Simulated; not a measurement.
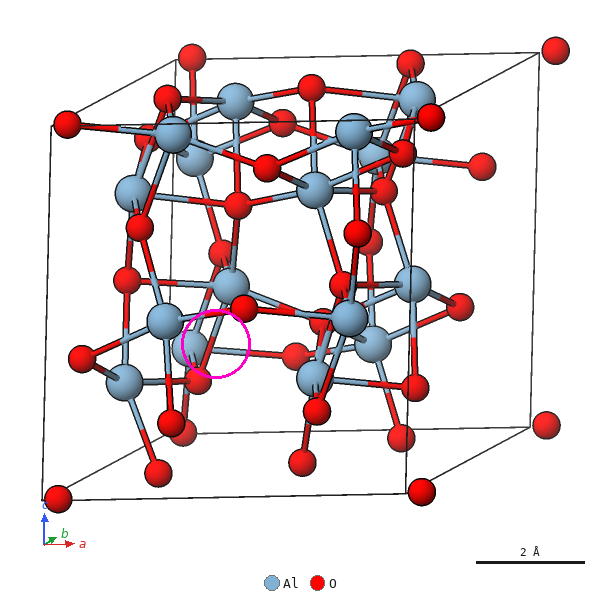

We look at a ball-and-stick model of the crystal slightly off an axis. The parallelepiped is the supercell. The host is Al$_{2}$O$_{3}$, in a cell of 40 sites, and the cell carries a charge of +1. A ring marks the defect's site.

Which defect is modelled here, and what are its neighbours?

Answer. An oxygen vacancy. Around the empty site lie four Al at about 1.9 to 2.1 Å.

Run with an electronic-structure code, DFT PBEsol, scalar-relativistic, plane waves, PAW and these settings: wavefunction cutoff 420 eV, k-points on a 2×2×2 grid, Gaussian smearing of 0.01 eV, collinear spins.

Is there a net moment in the defective cell?

Answer. Yes, a net moment of 1.0 μB per cell in this solution.

The atoms were relaxed in the host's cell with DFT PBEsol, scalar-relativistic, plane waves, PAW.

The PBEsol relaxation behind this (39 atoms in its input) took 34 s (wall time) on 4 threads of Arm Neoverse V1, with a peak memory of 1.1 GiB. The machine was shared, and the program was a development build.
